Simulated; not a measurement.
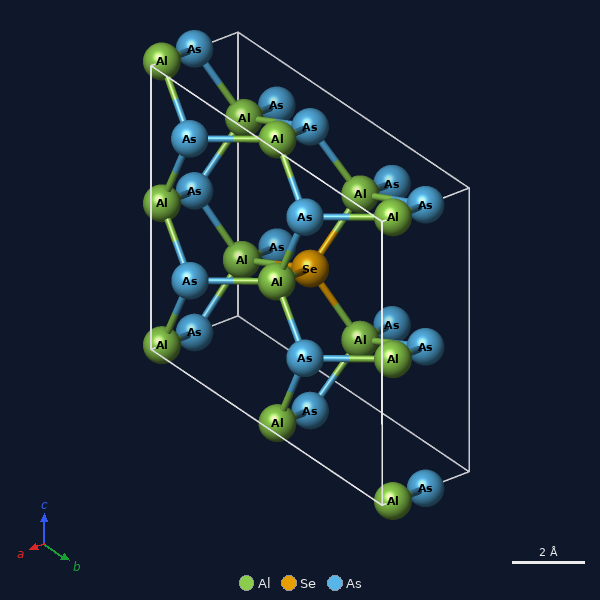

The crystal in a ball-and-stick representation, seen slightly off an axis. The supercell is drawn as a box. The host is AlAs, in a cell of 16 sites, and the cell is neutral.

Identify the point defect.

Selenium on an arsenic site (a substitutional impurity). It is bonded to four Al in a tetrahedral arrangement at about 2.5 Å.

The numbers come from DFT PBE, scalar-relativistic, plane waves, PAW, using E_cut = 420 eV, a 1×1×1 grid in reciprocal space, Gaussian smearing of 0.01 eV, collinear spins.

Does the cell have a net magnetic moment?

Yes, 1.0 μB in the cell.

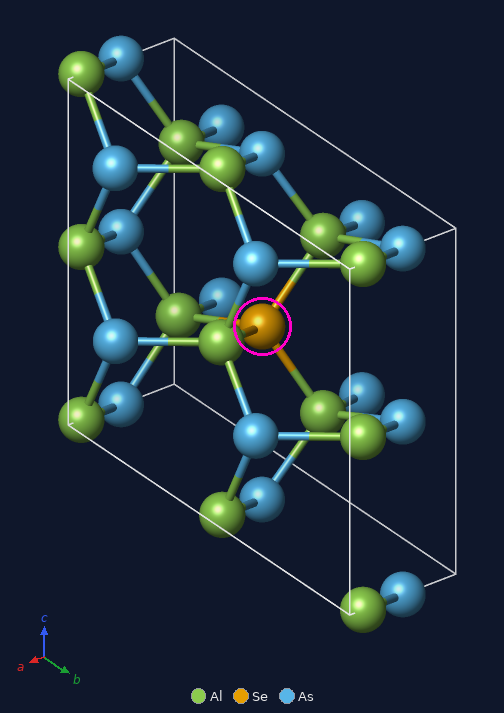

The same cell with a ring at the defect's site.

The atoms were relaxed in the host's cell with the program, DFT PBE, scalar-relativistic, plane waves, PAW.

The PBE relaxation behind this (16 atoms in its input) took 8.4 s on 4 threads of Arm Neoverse V2, with a peak memory of 0.62 GiB. The machine was shared, and the program was a development build.
